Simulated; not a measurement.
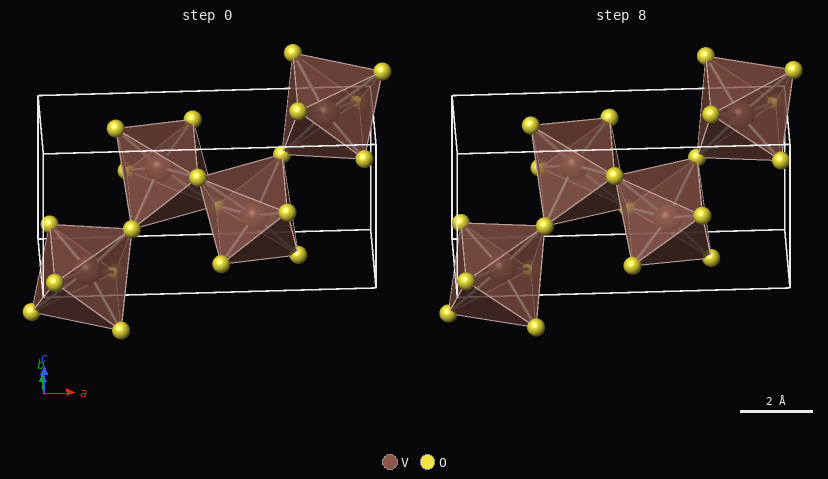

The structure of solid VO2 (a generated structure, set up in Pnma) before (left) and after (right) a relaxation, at one scale.

Style: polyhedral. Shown: the cell of the calculation, from a free direction.

Method: DFT, PBE, plane-wave PAW, default files, scalar-relativistic, frozen cores.

The input:
```yaml
crystal:
  lattice:
    - [9.2630925512, 0.0, 0.0]
    - [0.0, 2.8904005511, 0.0]
    - [0.0, 0.0, 4.8239108174]
  atoms:
    - { symbol: V, position: [0.1390973074, 0.25, 0.0767755523], spin: 1.0 }
    - { symbol: V, position: [0.8609026926, 0.75, 0.9232244477], spin: 1.0 }
    - { symbol: V, position: [0.3609026926, 0.75, 0.5767755523], spin: 1.0 }
    - { symbol: V, position: [0.6390973074, 0.25, 0.4232244477], spin: 1.0 }
    - { symbol: O, position: [0.7702608775, 0.25, 0.1440126076] }
    - { symbol: O, position: [0.2297391225, 0.75, 0.8559873924] }
    - { symbol: O, position: [0.7297391225, 0.75, 0.6440126076] }
    - { symbol: O, position: [0.2702608775, 0.25, 0.3559873924] }
    - { symbol: O, position: [0.9690037501, 0.25, 0.7987313311] }
    - { symbol: O, position: [0.0309962499, 0.75, 0.2012686688] }
    - { symbol: O, position: [0.5309962499, 0.75, 0.2987313312] }
    - { symbol: O, position: [0.4690037501, 0.25, 0.7012686689] }
magnetization:
  spin_polarized: true
kpoints:
  mp_grid: { grid: [4, 12, 8] }
scf:
  occupations: { method: fermi_dirac, width: 0.05 }
hamiltonian:
  xc: pbe
  pseudopotentials: { kind: paw, frozen_core: stored }
output:
  forces: true
  stress: true
  populations: true
  efg: { quadrupole_moments_barn: { V: -0.052, O: -0.02558 } }
relax:
  f_tol: 0.02
  max_steps: 60
```

Launched with:
```bash
dft run input.yaml --threads 4 --pin off --max-ram 8192MiB --backend cpu --events-out ev --progress --plain --runs-dir out
```

**What changed between the two?**

Over 5 accepted moves (8 points after the start) the energy falls by 7.3 meV per atom. Largest force component: 0.53 eV/Å at the start, 0.0024 eV/Å at the end. The line search rejected the trial steps at points 5, 7 of the run. 1 step only repeated the SCF at the same geometry. The largest moves, 0.11 Å, are those of O5, O6, O7 and O8. O5 goes roughly along −c. By element the largest moves are O 0.11 Å, V 0.07 Å. The cell doesn't change. Among the contacts that change: V1–O10 1.858 → 1.882 Å, V1–O8 1.814 → 1.833 Å, V1–O9 2.069 → 2.083 Å, V1–O6 1.982 → 1.986 Å. Bond angles that change, for instance: O6–V3–O11 172.5° → 175.9°. The space group stays Pnma (No. 62). Cost: 77 s on 4 threads of AMD EPYC 9R45 (Zen 5) (shared host), peak memory 1.8 GiB.
